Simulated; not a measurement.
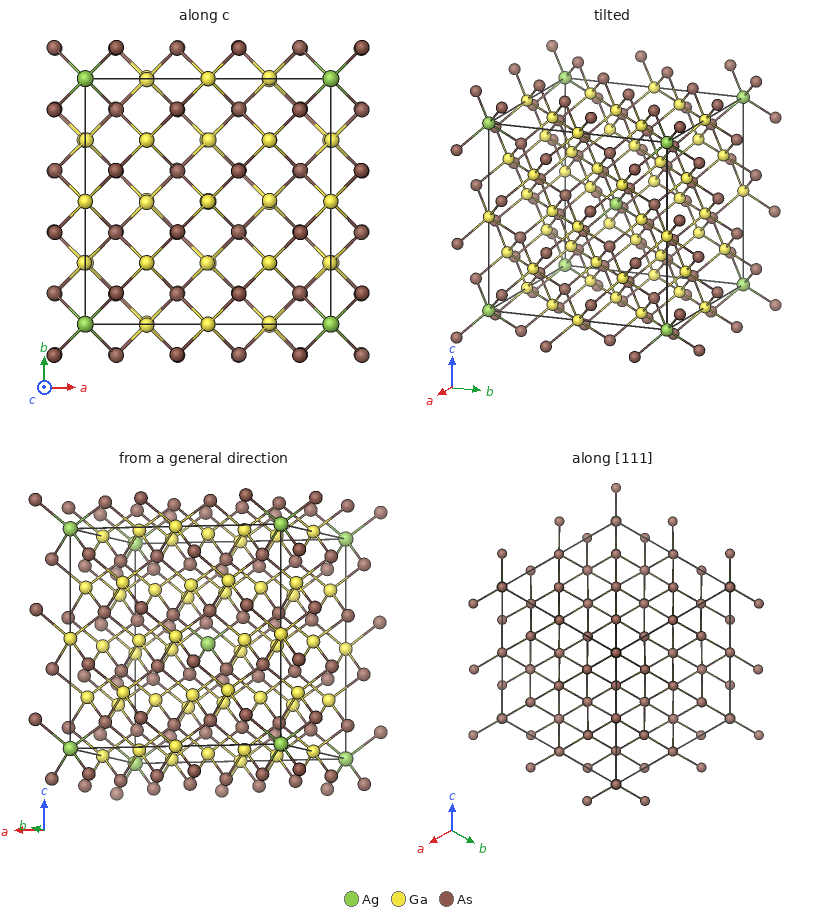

We look at a ball-and-stick model of the crystal along the c axis, slightly off an axis, from a general direction and along [111]. The frame is the drawn cell (a repeat of the simulation cell); atoms at its boundary are shown with their periodic copies. Some neighbours outside the box are added.

Size of the cell: a = 11.316 Å, b = 11.316 Å, c = 11.316 Å, α = 90.00°, β = 90.00°, γ = 90.00°.

Pairs joined by sticks: Ag–As up to 3.13 Å, As–Ga up to 3.08 Å (cut-off distances).

The composition is Ga15AgAs16.

> How many neighbours does Ag have, and of what kind?

Four As in a tetrahedral arrangement at about 2.5 Å.

> What does the coordination shell of Ga look like?

Four As in a tetrahedral arrangement at about 2.4 Å.

> Does the bonding give isolated units, chains, sheets or a framework?

The bonds build a three-dimensional framework.

The structure comes from a structure listed in the Materials Project, repeated into a supercell with a point defect put in. The atoms were relaxed in a fixed cell with the program, DFT PBEsol, scalar-relativistic, plane waves, PAW.

The PBEsol relaxation behind this (32 atoms in its input) took 18 min on 4 threads of Intel Xeon at 2.7 GHz, with a peak memory of 6.1 GiB. The command was `dft run input.yaml --threads 4 --pin off --max-ram 8192MiB --backend cpu --events-out ev --progress --plain --runs-dir out`. The host was shared with other jobs. The program was a development build.
